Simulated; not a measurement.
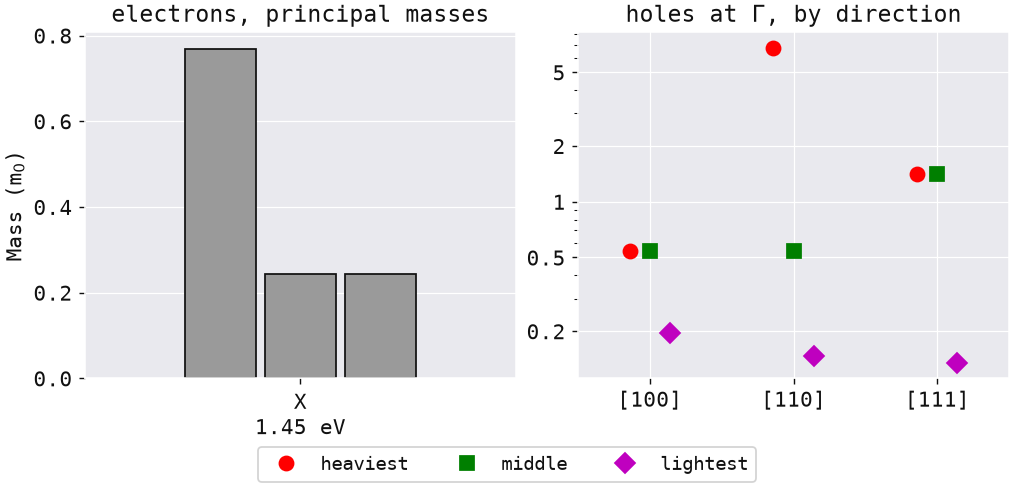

Effective masses at the band extrema of zincblende AlP, space group F-43m (No. 216), 2 atoms in the primitive cell, in a cell relaxed beforehand (cubic a = 5.470 Å), in units of the free-electron mass, from finite differences of the levels. Left, the three principal masses of each conduction valley, with its energy above the valence top; right, the masses of the bands that meet at the valence top.

Method: PBEsol, built-in PAW set, no spin polarisation, no spin-orbit coupling, 8×8×8 k mesh, 420 eV cutoff, fixed occupations.

Question: What are the masses of the lowest valley?

Answer: It lies at X, 1.45 eV above the valence top, with one mass of 0.769 and two of 0.243. Its 3 equivalent valleys give a density-of-states mass N^(2/3) (m1 m2 m3)^(1/3) = 0.742, and averaged over them a conductivity mass 3/(1/m1 + 1/m2 + 1/m3) = 0.315.

Question: How do the hole masses depend on direction?

Answer: Along [100] 0.544, 0.544 and 0.195; along [110] 6.75, 0.544 and 0.147; along [111] 1.41, 1.41 and 0.135.

The PAW data sets were made with another functional. LDA, GGA and most meta-GGA functionals understate gaps. Without spin-orbit coupling the bands that meet at the top aren't the heavy and light holes of experiment. An understated gap makes light masses too light.

The run behind this (2 atoms in its input) took 1 s (wall time) on one thread of Intel Xeon 6975P-C (Granite Rapids), with a peak memory of 0.3 GiB. The command was `dft run input.yaml --threads 1 --pin off --max-ram 3072MiB --backend cpu --events-out ev --progress --plain --runs-dir out`. The host was shared, so the time is rough. The program was a development build.
